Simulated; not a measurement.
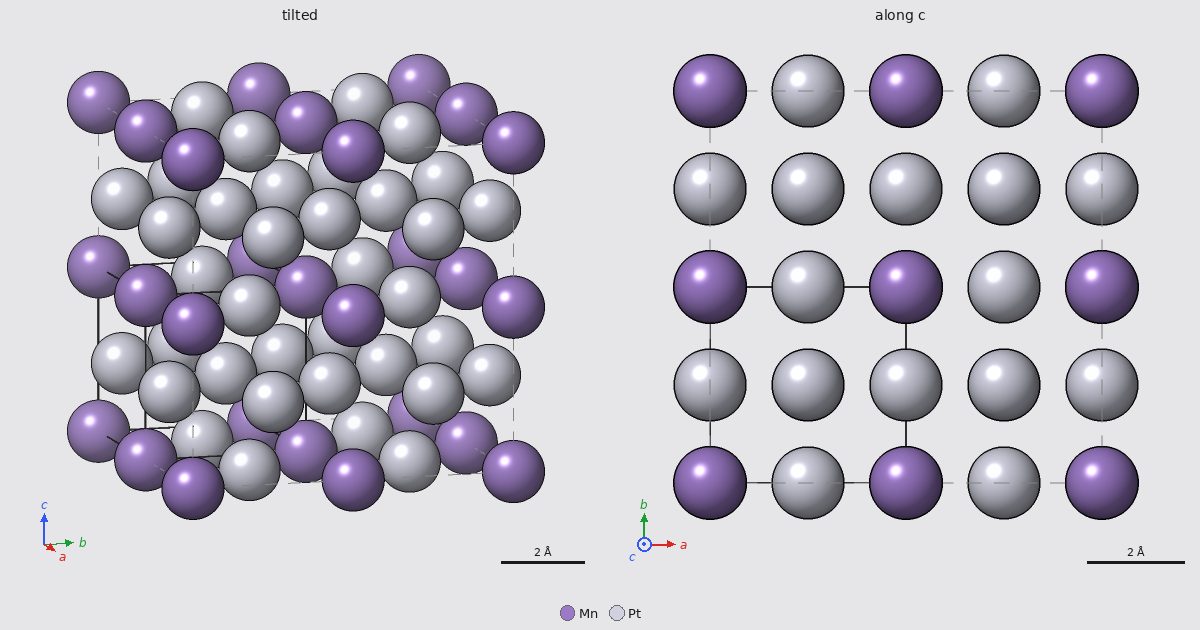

Structure drawing (spheres-only), viewed slightly off an axis and along the c axis. The structure is repeated 2×2×2 times; solid lines mark one conventional unit cell.

MnPt₃, space group Pm-3m (No. 221), a = 4.05 Å, b = 4.05 Å, c = 4.05 Å, α = 90.00°, β = 90.00°, γ = 90.00°.

Calculation details: DFT PBE, scalar-relativistic, plane waves, PAW; plane-wave cutoff 420 eV, a 12×12×12 k-point mesh, Gaussian smearing of 0.1 eV, collinear spins. The state is ferromagnetic, in a cell of 4 atoms.

**Metal or not?**

A metal: bands cross the Fermi level.

**Would the cell expand or shrink if it could?**

The computed pressure is -15.8 GPa (stretched: it would shrink).

Its origin is a structure as deposited in the Crystallography Open Database. The cell was then strained or its atoms displaced on purpose. It went into a calculation with the program.

At this level of theory the cell isn't at rest (stretched, at -16 GPa), so its distances can differ from those at equilibrium, the more so the softer the solid, and its magnetic state may change on relaxation.

Timing: the PBE single point behind this (4 atoms in its input) took 17 s on one thread of AMD EPYC 9R45 (Zen 5), with a peak memory of 0.68 GiB. The command was `dft run input.yaml --threads 1 --pin off --max-ram 2560MiB --backend cpu --events-out ev --progress --plain --runs-dir out`. The host was shared, and the program was a development build.
